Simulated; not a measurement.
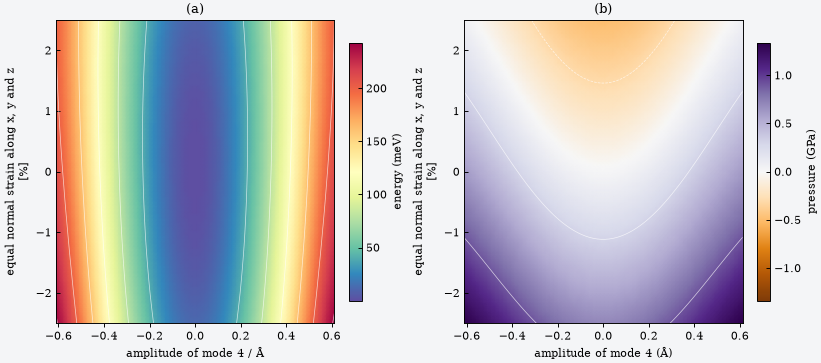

Na (I4/mmm, No. 139; 2 atoms in the cell). The energy is mapped over a normal mode and a strain (zone-centre modes of the 2-atom cell of this scan, which folds in the wave vector (1/2, 1/2, 1/2) of the primitive cell) (x along [1 0 0], y along [0 1 0], z along [0 0 1] of the conventional cell). The first coordinate is: amplitude of mode 4 (97 cm⁻¹), largest displacement in the unstrained cell; the second: equal normal strain along x, y and z. Nothing is relaxed (the pattern is fixed in fractional coordinates). The grid has 7 × 7 points; 28 points were computed and 21 follow by symmetry. Points are written as (first, second). Energies are in meV per cell, from the lowest grid point. All numbers below come from DFT PBEsol, scalar-relativistic, plane waves, PAW. Settings: cutoff 520 eV, k-mesh 12×12×10 in the order of the run's cell vectors, gaussian smearing 0.15 eV, no spin polarisation.

Panel (a) is the energy and panel (b) the computed pressure on the same grid.

Drawn: a smooth colour map with a few white contour lines. Between grid points the surface is interpolated.

### How does the pressure vary over the map, and what is it at the lowest grid point?

It runs from −0.49 GPa at (0.000 Å, 2.50 %) to 1.34 GPa at (−0.612 Å, −2.50 %). At the lowest grid point, (0.000 Å, 0.00 %), it is 0.02 GPa.

The run behind this (2 atoms in its input) needed 7 min of wall time on one thread of Arm Neoverse V1. Launch command: `dft run input.yaml --threads 1 --pin off --max-ram 2048MiB --backend cpu --events-out ev --progress --plain --runs-dir out`. The host was shared, and the program was a development build.
